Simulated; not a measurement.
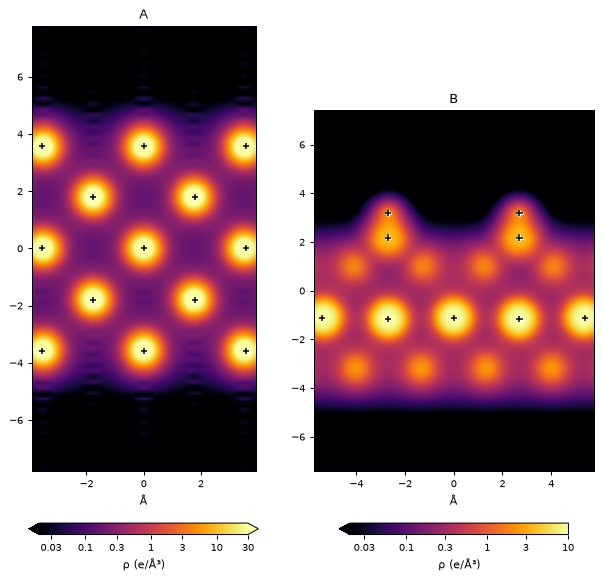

The valence pseudo-density of 2 systems, each on a plane through atoms (crosses mark nuclei in the plane).

Method: DFT PBE+D3(BJ), scalar-relativistic, plane waves, PAW.

System 1: Cu (slab), the (110) plane of the calculation cell, a cut from vacuum to vacuum. Computed without spin polarisation.

System 2: HRu₁₂N (slab), the (100) plane of the calculation cell, a cut from vacuum to vacuum. Relaxed with some atoms or directions held in place (force components of up to 0.4 eV/Å remain); computed without spin polarisation.

Which map belongs to which system?

Answer. Panel A is system 1, Cu: the plane holds Cu. Cu–Cu (2.52 Å): ρ at the midpoint is about 0.28 e/Å³. Panel B is system 2, HRu₁₂N: the plane holds Ru, N and H. N–H (1.02 Å): the density is about 2.9 e/Å³ at the midpoint.

Of two timed runs behind this (PBE+D3(BJ) relaxation), the shorter took 2.2 min of wall time and the longer 13 min, on 4 to 8 threads of Intel Xeon Platinum 8488C (Sapphire Rapids) or Intel Xeon at 2.5 GHz (Skylake/Cascade Lake). Shared hosts; development build.
